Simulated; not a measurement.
System: H on a slab of content ZrSi₂.

Starting cell:
```
CELL_PARAMETERS angstrom
3.65680 0.00000 0.00000
0.00000 3.67430 0.00000
0.00000 0.00000 29.45310
ATOMIC_POSITIONS crystal
Si 0.25000 0.50000 0.28859
Si 0.75000 0.00000 0.28882
Zr 0.75000 0.50000 0.36056
Si 0.25000 0.00000 0.38566
Si 0.75000 0.00000 0.43903
Zr 0.25000 0.50000 0.46413
Si 0.25000 0.00000 0.53655
Si 0.75000 0.50000 0.53647
Zr 0.75000 0.00000 0.60776
Si 0.25000 0.50000 0.63579
Si 0.75000 0.50000 0.69210
Zr 0.25000 0.00000 0.70694
```

Method: energy and height of an adatom over a grid of places on the top face of the given rigid slab, only its height relaxed, places count in fractions of the surface's own cell from its highest atom, energies count from the lowest place, plane waves with PAW datasets, Γ-centred k mesh. Level: PBEsol, no spin polarisation.

- wave cutoff: 420 eV
- k mesh: 8×8×1
- occupations: Gaussian
- smearing width: 0.1 eV
- boundary: dipole corrected
- surface cell: (1, 1)

Predict the energy of the adatom over the surface cell, seen from above.

The lowest grid place is (0, 0.5) in fractions of the surface cell, with the adatom 1.10 Å high; the highest is (0.5, 0.5), 1.07 eV above it, at a height of 1.22 Å. On top of the highest surface atom it lies 0.88 eV above the lowest place. The adsorption energy at the lowest place is −2.77 eV, counted from the clean slab and the free adsorbate.

Energy above the lowest place (eV); rows: first fraction, columns: second fraction:
```json
{"": "0", "0": "0.88", "0.25": "0.52", "0.5": "0.00", "0.75": "0.52"}
{"": "0.25", "0": "0.55", "0.25": "0.48", "0.5": "0.33", "0.75": "0.48"}
{"": "0.5", "0": "0.11", "0.25": "0.30", "0.5": "1.07", "0.75": "0.30"}
{"": "0.75", "0": "0.55", "0.25": "0.48", "0.5": "0.33", "0.75": "0.48"}
```

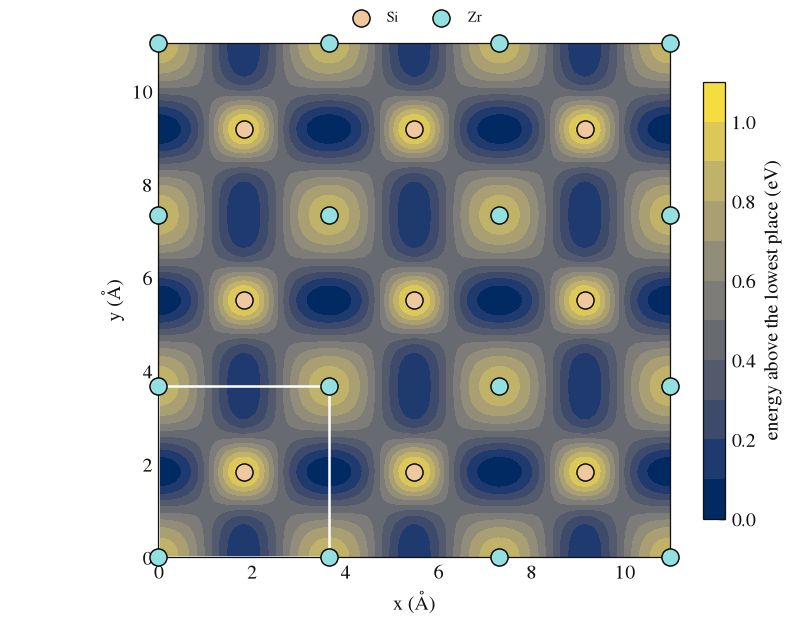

The map is interpolated from a 4×4 grid and repeated; circles mark the atoms within 1 Å of the top, the white lines the surface cell, whose origin is the highest atom.

Note: xc potential rough in thin density.

Time and hardware: 10 timed runs behind this (PBEsol relaxation; inputs of 12 to 13 atoms) took 1.8 to 3.3 min of wall time each (median 2.4 min), on 1 to 2 threads of Arm Neoverse V2 or Intel Xeon 6975P-C (Granite Rapids). Launch command of the longest: `dft run input.yaml --threads 2 --pin off --max-ram 5120MiB --backend cpu --events-out ev --progress --plain --runs-dir out`. The hosts were shared with other jobs. The program was a development build.
